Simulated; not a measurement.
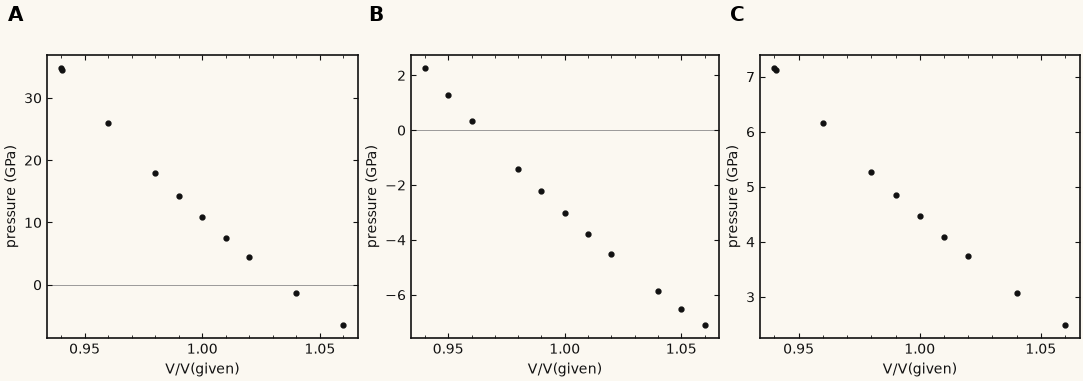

Each panel shows the pressure against V/V(given) for one of these solids: Fe, P6_3/mmc (No. 194), 9.9 Å³/atom; KCl, Pm-3m (No. 221), 24.0 Å³/atom; Zr, Im-3m (No. 229), 23.7 Å³/atom.

Method: periodic Kohn-Sham DFT of a crystal at fixed atoms, scaled to the stated factor times the given cell; pressure positive in compression, energy less spherical unpolarised free atoms. Level: PBE.

### Which panel belongs to which solid?

A is Fe (pressure from −6.5 GPa to 34.8 GPa); B is Zr (pressure from −7.115 GPa to 2.263 GPa); C is KCl (pressure from 2.483 GPa to 7.156 GPa).

For Fe, limits of the calculation: no gap: field gradients move with the k mesh; run without spin, though Fe often carries a moment; shape and atomic fractions are frozen while scaling, which makes layered, chain and framework solids too stiff.

For KCl, limits of the calculation: the volumes run don't bracket the minimum of the energy, so any equilibrium value is extrapolated.

Time and hardware: 31 timed runs behind this took 1.6 to 40 s of wall time each (median 3.5 s), on one thread of Arm Neoverse V1 or Arm Neoverse V2. The hosts were shared, so the times are rough. The program was a development build.
